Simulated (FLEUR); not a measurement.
## Energy of Fe along an even scaling of the cell

System: Fe (P6₃/mmc, 2 atoms in the cell).
Method: Kohn-Sham DFT of a periodic cell, r2SCAN, all-electron, spin-polarised (FLEUR MaX-R8.1 (later development tree)).

The 5 runs differ only in the geometry, by an even scaling of the cell at fixed fractional positions. The structure derives from a Materials Project entry.

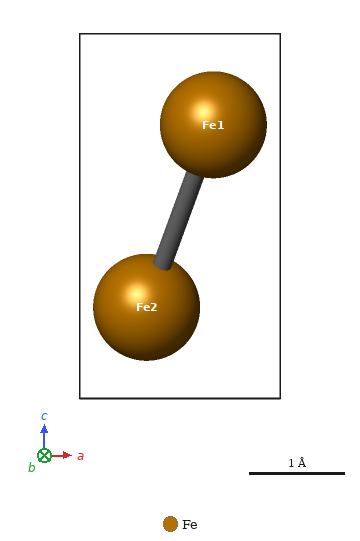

Figure 1. The structure of run 3 (ball-and-stick view of the cell of the calculation, along the b axis; atoms are numbered from 1 in the order of the input).

### Input of run 3
```
<?xml version="1.0" encoding="UTF-8" standalone="no"?>
<fleurInput fleurInputVersion="0.39">
   <comment>
      Fe                                                                                                  
   </comment>
   <calculationSetup>
      <cutoffs Kmax="4.85" Gmax="15.0" GmaxXC="15.0" numbands="0"/>
      <scfLoop itmax="60" minDistance="0.00001" maxIterBroyd="15" imix="Anderson" alpha="0.05" precondParam="0.0" spinf="2.0" sdNocoIR="T"/>
      <coreElectrons ctail="F" frcor="F" kcrel="0" coretail_lmax="0"/>
      <xcFunctional name="LibXC" relativisticCorrections="F">
         <LibXCName exchange="mgga_x_r2scan" correlation="mgga_c_r2scan"/>
         <AuxGGA exchange="117" correlation="130"/>
      </xcFunctional>
      <magnetism jspins="2"/>
      <soc l_soc="F" theta="0.0" phi="0.0" spav="F"/>
      <expertModes spex="0" secvar="F"/>
      <geometryOptimization l_f="F" forcealpha="1.0" forcemix="BFGS" epsdisp="0.00001" epsforce="0.00001"/>
      <ldaU l_linMix="F" mixParam="0.05" spinf="1.0"/>
   </calculationSetup>
   <cell>
      <bzIntegration valenceElectrons="32.0" mode="hist" fermiSmearingEnergy="0.00183747">
         <kPointListSelection listName="default-1"/>
         <!-- k-points included here -->
         <xi:include xmlns:xi="http://www.w3.org/2001/XInclude" href="kpts.xml"> </xi:include>
      </bzIntegration>
      <!-- symmetry operations included here -->
      <xi:include xmlns:xi="http://www.w3.org/2001/XInclude" href="sym.xml"> </xi:include>
      <bulkLattice scale="1.0000000000">
         <bravaisMatrix>
            <row-1>    4.5998911803346623     0.0000000000000000     0.0000000000000000</row-1>
            <row-2>   -2.2999455902618178     3.9836226168433098     0.0000000000000000</row-2>
            <row-3>    0.0000000000000000     0.0000000000000000     7.2602039369602549</row-3>
         </bravaisMatrix>
      </bulkLattice>
   </cell>
   <atomSpecies>
      <species name="Iron (Fe) 3.000" element="Fe" atomicNumber="26">
         <mtSphere radius="2.02" gridPoints="687" logIncrement="0.018"/>
         <atomicCutoffs lmax="8" lnonsphr="6"/>
         <electronConfig flipSpins="F">
            <coreConfig>(1s1/2) (2s1/2) (2p1/2) (2p3/2)</coreConfig>
            <valenceConfig>(3s1/2) (3p1/2) (3p3/2) (4s1/2) (3d3/2) (3d5/2)</valenceConfig>
            <stateOccupation state="(3d3/2)" spinUp="1.5" spinDown="0.9"/>
            <stateOccupation state="(3d5/2)" spinUp="3.0" spinDown="0.6"/>
         </electronConfig>
         <energyParameters s="4" p="4" d="3" f="4"/>
         <lo type="SCLO" l="0" n="3" eDeriv="0"/>
         <lo type="SCLO" l="1" n="3" eDeriv="0"/>
         <lo type="SCLO" l="1" n="3" eDeriv="1"/>
         <lo type="SCLO" l="2" n="3" eDeriv="2"/>
         <lo type="SCLO" l="3" n="4" eDeriv="2"/>
      </species>
   </atomSpecies>
   <atomGroups>
      <atomGroup species="Iron (Fe) 3.000">
         <relPos label="                   1">-1.000/3.000 1.000/3.000 -1.000/4.000</relPos>
         <relPos label="                   2">1.000/3.000 -1.000/3.000 1.000/4.000</relPos>
         <force calculate="T" relaxXYZ="TTT"/>
      </atomGroup>
   </atomGroups>
   <output dos="F" band="F" slice="F">
      <checks vchk="F" cdinf="F"/>
      <bandDOS minEnergy="-.5*Htr" maxEnergy="0.5*Htr" sigma="0.015" storeEVData="T"/>
      <vacuumDOS vacdos="F" integ="F" star="F" nstars="0" locx1="0.0" locy1="0.0" locx2="0.0" locy2="0.0" nstm="0" tworkf="0.0"/>
      <unfoldingBand unfoldBand="F" supercellX="1" supercellY="1" supercellZ="1"/>
      <plotting iplot="0" polar="F">
         <plot TwoD="T" vec1="  1.0  0.0  0.0" vec2="  0.0  1.0  0.0" vec3="  0.0  0.0  1.0" zero="  0.0  0.0  0.0" file="plot"/>
      </plotting>
      <chargeDensitySlicing numkpt="0" minEigenval="0.0" maxEigenval="0.0" nnne="0" pallst="F"/>
      <specialOutput eonly="F"/>
      <moessbauerParams electricFieldGradient="T" isomerShift="T" coreHyperfine="T" valenceHyperfine="T"/>
      <magneticCircularDichroism mcd="F" energyLo="-10.0" energyUp="0.0"/>
   </output>
  <!-- We include the file relax.xml here to enable relaxations (see documentation) -->
  <xi:include xmlns:xi="http://www.w3.org/2001/XInclude" href="relax.xml"> <xi:fallback/> </xi:include>
</fleurInput>
```

Command:
```bash
inpgen -f crystal.txt -profile fastHighL; fleur_MPI
```

Run 2 has the same physical settings and fractional positions; its lattice vectors (Å) are:
```
   2.401260    0.000000    0.000000
  -1.200630    2.079552    0.000000
   0.000000    0.000000    3.790010
```

### Results, with one run withheld

| run | volume per atom (Å³) | free energy per atom, from the lowest run given (meV) |
| --- | --- | --- |
| 1 | 9.266 | 423.77 |
| 2 | 9.463 | ? |
| 3 | 9.857 | 171.17 |
| 4 | 10.251 | 48.88 |
| 5 | 10.448 | 0.00 |

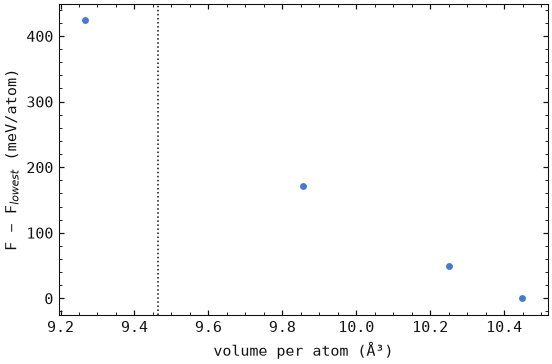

Figure 2. Free energy per atom of the runs given; the dotted line marks run 2.

Fit the runs given and predict run 2.

A quadratic polynomial in V^(−2/3) (the Birch–Murnaghan form), fitted to the 4 runs given, misses them by at most 0.25 meV per atom. With x = V^(−2/3) − 0.21634 Å⁻², it reads F = 143.27 + 23025 x + 3.9821e+05 x² (meV per atom). At run 2 it gives 329.08 meV per atom, and the run itself gives 328.71. The fit has no minimum inside this range.

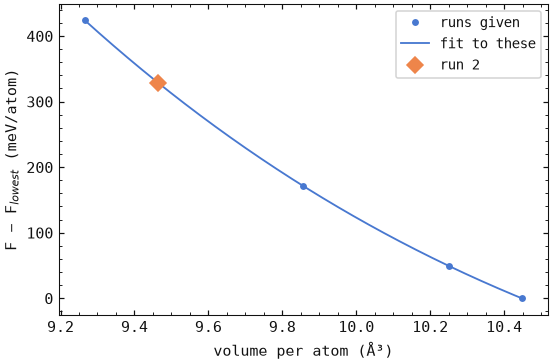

Figure 3. The fit and the withheld run.

### End of the output (run 2)
```
[...]
The functional 'Perdew, Burke & Ernzerhof' is a correlation functional, it belongs to the 'GGA' family and is defined in the reference(s):
[1] J. P. Perdew, K. Burke, and M. Ernzerhof.,  Phys. Rev. Lett. 77, 3865 (1996)
[2] J. P. Perdew, K. Burke, and M. Ernzerhof.,  Phys. Rev. Lett. 78, 1396 (1997)
 Using same functional for VXC and EXC

 Iteration:    21   Distance:       0.00004535 me/bohr^3
The functional 'Hammer, Hansen, and Norskov' is an exchange functional, it belongs to the 'GGA' family and is defined in the reference(s):
[1] B. Hammer, L. B. Hansen, and J. K. Nørskov.,  Phys. Rev. B 59, 7413 (1999)
The functional 'Perdew, Burke & Ernzerhof' is a correlation functional, it belongs to the 'GGA' family and is defined in the reference(s):
[1] J. P. Perdew, K. Burke, and M. Ernzerhof.,  Phys. Rev. Lett. 77, 3865 (1996)
[2] J. P. Perdew, K. Burke, and M. Ernzerhof.,  Phys. Rev. Lett. 78, 1396 (1997)
 Using same functional for VXC and EXC

 Iteration:    22   Distance:       0.00006235 me/bohr^3
The functional 'Hammer, Hansen, and Norskov' is an exchange functional, it belongs to the 'GGA' family and is defined in the reference(s):
[1] B. Hammer, L. B. Hansen, and J. K. Nørskov.,  Phys. Rev. B 59, 7413 (1999)
The functional 'Perdew, Burke & Ernzerhof' is a correlation functional, it belongs to the 'GGA' family and is defined in the reference(s):
[1] J. P. Perdew, K. Burke, and M. Ernzerhof.,  Phys. Rev. Lett. 77, 3865 (1996)
[2] J. P. Perdew, K. Burke, and M. Ernzerhof.,  Phys. Rev. Lett. 78, 1396 (1997)
 Using same functional for VXC and EXC

 Iteration:    23   Distance:       0.00001023 me/bohr^3
The functional 'Hammer, Hansen, and Norskov' is an exchange functional, it belongs to the 'GGA' family and is defined in the reference(s):
[1] B. Hammer, L. B. Hansen, and J. K. Nørskov.,  Phys. Rev. B 59, 7413 (1999)
The functional 'Perdew, Burke & Ernzerhof' is a correlation functional, it belongs to the 'GGA' family and is defined in the reference(s):
[1] J. P. Perdew, K. Burke, and M. Ernzerhof.,  Phys. Rev. Lett. 77, 3865 (1996)
[2] J. P. Perdew, K. Burke, and M. Ernzerhof.,  Phys. Rev. Lett. 78, 1396 (1997)
 Using same functional for VXC and EXC

 Iteration:    24   Distance:       0.00000119 me/bohr^3

 ********************************************************************
 Run finished successfully
 Stop message:
   all done
 ********************************************************************
```

Time and hardware: 5 timed runs behind this (r2SCAN equation of state; inputs of 2 atoms) needed 1.9 to 2.2 min of wall time each (median 2 min), on one thread of Arm Neoverse V1. The hosts were shared with other jobs.
